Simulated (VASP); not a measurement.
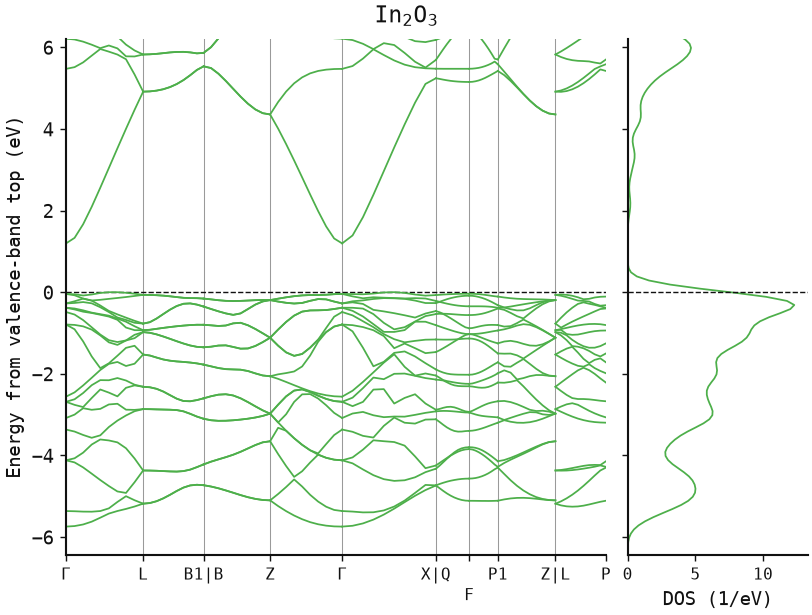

Band structure and density of states. Energies are counted from the top of the valence band. The DOS curve is built from the levels of the k mesh with Gaussians 0.55 eV wide, which also blur the band edges; ripples of that width can come from the mesh.

System: corundum-type In$_{2}$O$_{3}$, space group R-3c, 10 atoms in the primitive cell; a = 5.487 Å, c = 14.510 Å (hexagonal axes).

Method: PBEsol, VASP PAW PBE potentials, release 64 (In_d, O), no spin polarisation, no spin-orbit coupling, 6×6×6 k mesh, 520 eV cutoff (VASP 6.6.1).

### What does the band structure say about the gap?

A semiconductor. The gap along this path is 1.20 eV, from the valence-band top between Γ and X to the conduction-band bottom at Γ; the smallest direct gap, at Γ, is only slightly larger at 1.24 eV. At F the top valence band lies only 0.04 eV lower.

### What are the direct gaps at P, P1 and Γ?

The direct gaps are 5.53 eV at P, 5.53 eV at P1 and 1.24 eV at Γ.

### Where is the tallest peak of the filled states in the window?

Within the window shown, the tallest peak of the filled states lies 0.3 eV under the valence-band top, at about 12 states per eV and cell.

### How much do the top valence band and the lowest conduction band disperse along the path?

The top valence band spans 0.2 eV and the lowest conduction band 4.3 eV; the flat valence band points to heavy, poorly mobile holes.

The PAW data sets were made with another functional. LDA, GGA and most meta-GGA functionals understate gaps. The usual form of In2O3 is bixbyite. The cell was derived from a database entry in an earlier step, so it needn't be the measured one. In reduced coordinates of the cell that was run, L is (0.5, 0, 0), B1 is (0.5, 0.238, −0.238), B is (0.762, 0.5, 0.238), Z is (0.5, 0.5, 0.5), X is (0.369, 0, −0.369), Q is (0.631, 0.369, 0), F is (0.5, 0.5, 0), P1 is (0.631, 0.631, 0.238) and P is (0.762, 0.369, 0.369).

The PBEsol band structure behind this (10 atoms in its input) took 8.8 min on one MPI rank of Intel Xeon 6975P-C (Granite Rapids). Command: `mpirun -np 1 vasp_std > vasp.out`. The host was shared with other jobs, which can slow a run.
